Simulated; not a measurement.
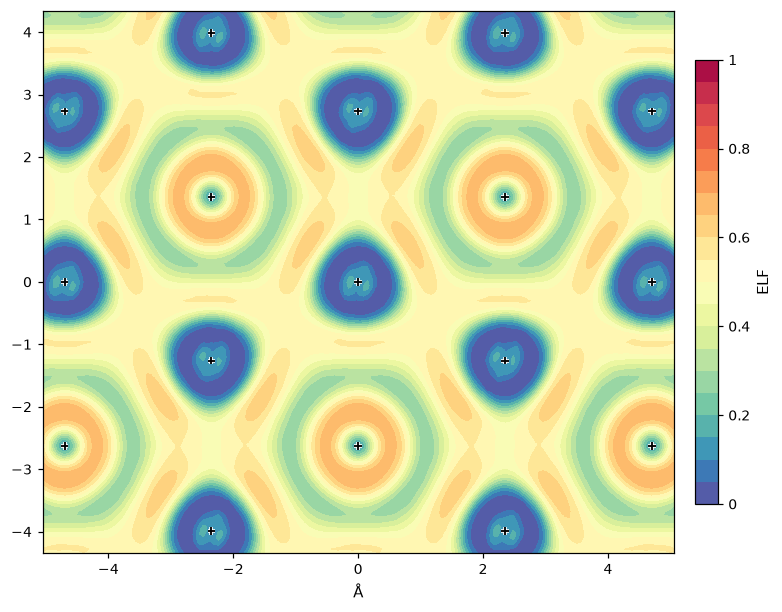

The ELF on a plane through atoms (crosses mark nuclei in the plane).

All numbers below come from DFT PBEsol, scalar-relativistic, plane waves, PAW.

Candidates:
A. Al2Ru, a = 4.70 Å, b = 7.98 Å, c = 8.77 Å, α = 90.00°, β = 90.00°, γ = 90.00°. Space group Fddd; a cell that goes back to a database of computed crystals (as listed there, or changed since), not necessarily the ambient phase; computed without spin polarisation.
B. MnS, a = 4.73 Å, b = 4.73 Å, c = 4.73 Å, α = 90.00°, β = 90.00°, γ = 90.00°. Space group Fm-3m; changed on purpose from its base cell (volume × 0.88); computed pressure about 10 GPa in this cell; spin-polarised.

**Which candidate gave the map?**

Candidate A: Al2Ru on the (001) plane of the conventional cell, which holds Al and Ru. Al–Ru (2.62 Å): the ELF is about 0.40 at the midpoint. Al–Al (2.67 Å): the ELF reaches about 0.50 near the midpoint.

Cost: of two timed runs behind this (PBEsol single point), the shorter needed 12 s of wall time and the longer 20 s, on 1 to 2 threads of Intel Xeon Platinum 8175M (Skylake/Cascade Lake) or Intel Xeon Platinum 8259CL (Skylake/Cascade Lake). Shared hosts; development build.
